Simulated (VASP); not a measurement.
**KCl: 7 runs along one coordinate**

System: KCl (2 atoms in the cell).
Method: Kohn-Sham DFT of a periodic cell, PBEsol, VASP PAW PBE potentials, recommended, no spin polarisation (VASP 6.6.1).

The 7 runs differ only in the geometry, by an even scaling of the cell at fixed fractional positions. The structure derives from a Materials Project entry.

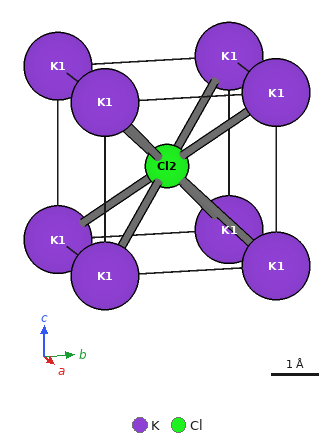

Figure 1. The structure of run 4 (ball-and-stick view of the cell of the calculation, seen slightly off an axis; atoms are numbered from 1 in the order of the input).

**INCAR of run 4**
```
SYSTEM = KCl
PREC = Accurate
ENCUT = 520
EDIFF = 1E-7
ISMEAR = -1
SIGMA = 0.05
LREAL = .False.
LASPH = .True.
NELM = 100
ALGO = Normal
ISIF = 2
LWAVE = .False.
LCHARG = .True.
GGA = PS
LELF = .True.
LVHAR = .True.
NBANDS = 15
```

**KPOINTS of run 4**
```
Automatic mesh
0
Gamma
  7 7 7
  0 0 0
```

**POSCAR of run 4**
```
KCl
1.0
    3.8391960000      0.0000000000      0.0000000000
    0.0000000000      3.8391960000      0.0000000000
    0.0000000000      0.0000000000      3.8391960000
K Cl
1 1
Direct
    0.0000000000      0.0000000000      0.0000000000
    0.5000000000      0.5000000000      0.5000000000
```

Command:
```bash
cat potpaw_PBE.64/K_sv/POTCAR potpaw_PBE.64/Cl/POTCAR > POTCAR
mpirun -np 1 vasp_std > vasp.out
```

Run 3 has the same physical settings and fractional positions; its lattice vectors (Å) are:
```
   3.813429    0.000000    0.000000
   0.000000    3.813429    0.000000
   0.000000    0.000000    3.813429
```

**Results, with one run withheld**

| run | volume per atom (Å³) | free energy per atom, from the lowest run given (meV) | pressure (GPa) | gap on the mesh (eV) |
| --- | --- | --- | --- | --- |
| 1 | 26.596 | 0.00 | −0.34 | 4.90 |
| 2 | 27.162 | 1.78 | −0.75 | 4.81 |
| 3 | 27.728 | ? | ? | ? |
| 4 | 28.294 | 9.24 | −1.43 | 4.64 |
| 5 | 28.860 | 14.58 | −1.70 | 4.56 |
| 6 | 29.426 | 20.85 | −1.94 | 4.49 |
| 7 | 29.991 | 27.93 | −2.15 | 4.42 |

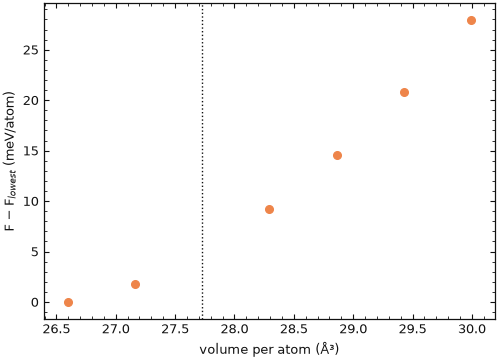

Figure 2. Free energy per atom of the runs given; the dotted line marks run 3.

Estimate the energy of run 3 from the others.

A cubic polynomial in V^(−2/3) (the Birch–Murnaghan form), fitted to the 6 runs given, misses them by at most 0.01 meV per atom. With x = V^(−2/3) − 0.10757 Å⁻², it reads F = 9.6633 − 3454.1 x + 2.912e+05 x² + 1.072e+06 x³ (meV per atom). At run 3 it gives 4.92 meV per atom, and the run itself gives 4.91. The slope of the fit gives a pressure −dF/dV of −1.06 GPa there, and the run prints −1.11 GPa. The fit has no minimum inside this range. The gap on the mesh goes, without turning, from 4.90 eV in run 1 to 4.42 eV in run 7; run 3 has 4.72 eV. These are gaps of this functional on this mesh, which can miss the band edges; they aren't the measured gap.

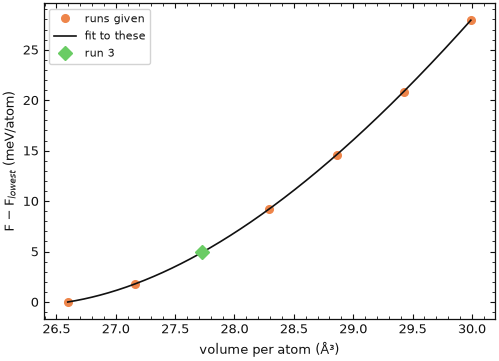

Figure 3. The fit and the withheld run.

**OSZICAR and lines of OUTCAR (run 3)**
```
N       E                     dE             d eps       ncg     rms          rms(c)
DAV:   1     0.991966541231E+02    0.99197E+02   -0.72914E+03   600   0.976E+02
DAV:   2    -0.155927420159E+01   -0.10076E+03   -0.94448E+02   755   0.242E+02
DAV:   3    -0.699073171204E+01   -0.54315E+01   -0.54067E+01   825   0.496E+01
DAV:   4    -0.717206877192E+01   -0.18134E+00   -0.18130E+00   886   0.815E+00
DAV:   5    -0.717359137162E+01   -0.15226E-02   -0.15225E-02   860   0.803E-01    0.285E+00
DAV:   6    -0.693517648178E+01    0.23841E+00   -0.24434E-01   747   0.312E+00    0.239E+00
DAV:   7    -0.690402980689E+01    0.31147E-01   -0.70121E-02   796   0.183E+00    0.143E+00
DAV:   8    -0.690465117626E+01   -0.62137E-03   -0.15909E-02   849   0.945E-01    0.210E-01
DAV:   9    -0.690466902136E+01   -0.17845E-04   -0.73679E-04   789   0.187E-01    0.998E-02
DAV:  10    -0.690487821023E+01   -0.20919E-03   -0.27196E-04   670   0.132E-01    0.321E-02
DAV:  11    -0.690487380500E+01    0.44052E-05   -0.32913E-05   831   0.428E-02    0.168E-02
DAV:  12    -0.690487568412E+01   -0.18791E-05   -0.31324E-06   670   0.124E-02    0.271E-03
DAV:  13    -0.690487551750E+01    0.16662E-06   -0.13463E-07   740   0.279E-03    0.110E-03
DAV:  14    -0.690487541469E+01    0.10281E-06   -0.18285E-08   538   0.109E-03    0.101E-04
DAV:  15    -0.690487542465E+01   -0.99678E-08   -0.15705E-09   426   0.374E-04
   1 F= -.69048754E+01 E0= -.69048754E+01  d E =-.167821E-10
[... from OUTCAR:]
  free energy    TOTEN  =        -6.90487542 eV
  energy without entropy =       -6.90487542  energy(sigma->0) =       -6.90487542
 E-fermi :   0.3204     XC(G=0):  -8.3575     alpha+bet : -7.9284
  free  energy   TOTEN  =        -6.9048754247 eV
  energy  without entropy=       -6.9048754246  energy(sigma->0) =       -6.90487542
```

Wall-clock times with 2 atoms in the input: PBEsol equation of state (6 runs), 18 to 26 s each; PBEsol single point, 25 s. They ran on one MPI rank of Intel Xeon Platinum 8375C (Ice Lake). This isn't a like-for-like benchmark. The hosts were shared with other jobs.
